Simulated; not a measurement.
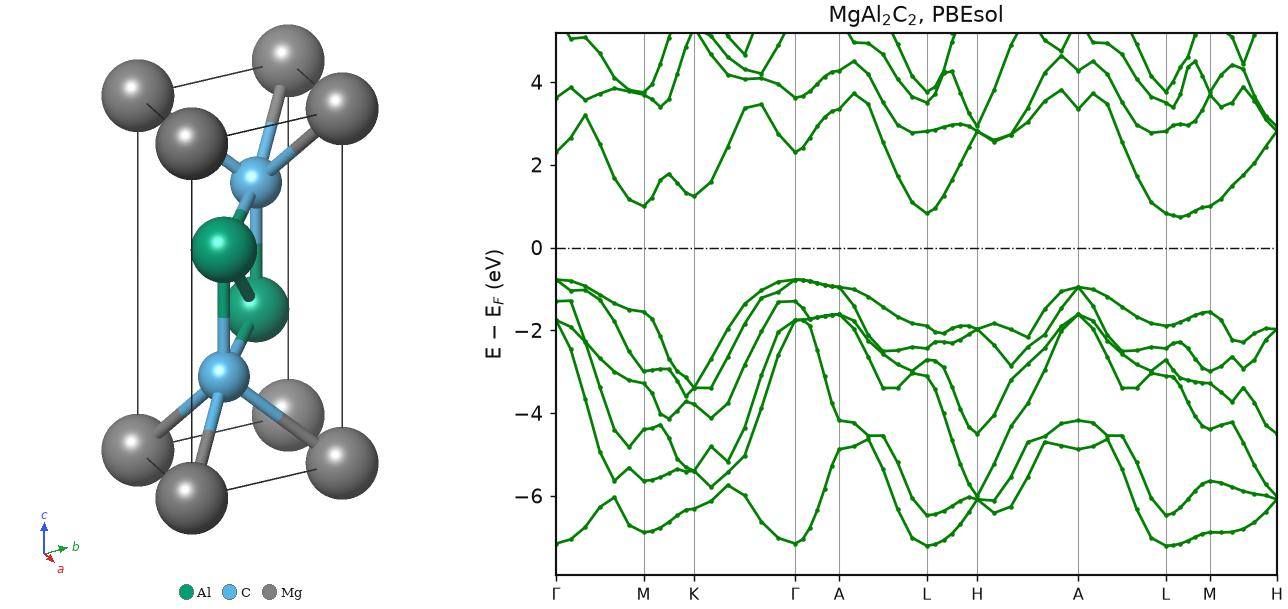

Band structure, beside the structure. Energies are counted from the Fermi level. The path runs straight from each named point to the next. The path has few k points, so lines between them are rough.

System: MgAl$_{2}$C$_{2}$, space group P-3m1, 5 atoms in the cell, a database entry, rescaled.

Space group P-3m1 (No. 164). a = 3.409 Å, b = 3.409 Å, c = 5.872 Å, α = 90.00°, β = 90.00°, γ = 120.00°
```
atom  site  symmetry       x       y       z
  Al    2d       3m.  0.3333  0.6667  0.3773
   C    2d       3m.  0.3333  0.6667  0.7346
  Mg    1a      -3m.  0.0000  0.0000  0.0000
```

Computed with an electronic-structure code: DFT with PBEsol, PAW plane waves, no spin polarisation, 9×9×5 k mesh, Methfessel-Paxton smearing of 0.014 eV.

Q: Metal, semiconductor or insulator, and what is the gap?

A: The material is gapped. The gap along this path is 1.51 eV and indirect, from the valence-band top at Γ to the conduction-band bottom between L and M; the smallest direct gap is 2.51 eV, between L and M.

The atoms aren't at rest in this cell (largest force 2.9 eV/Å), so the relaxed material can differ.

Run time: the run behind this (5 atoms in its input) needed 38 s (wall time) on one thread (processor not recorded). The program was a development build.
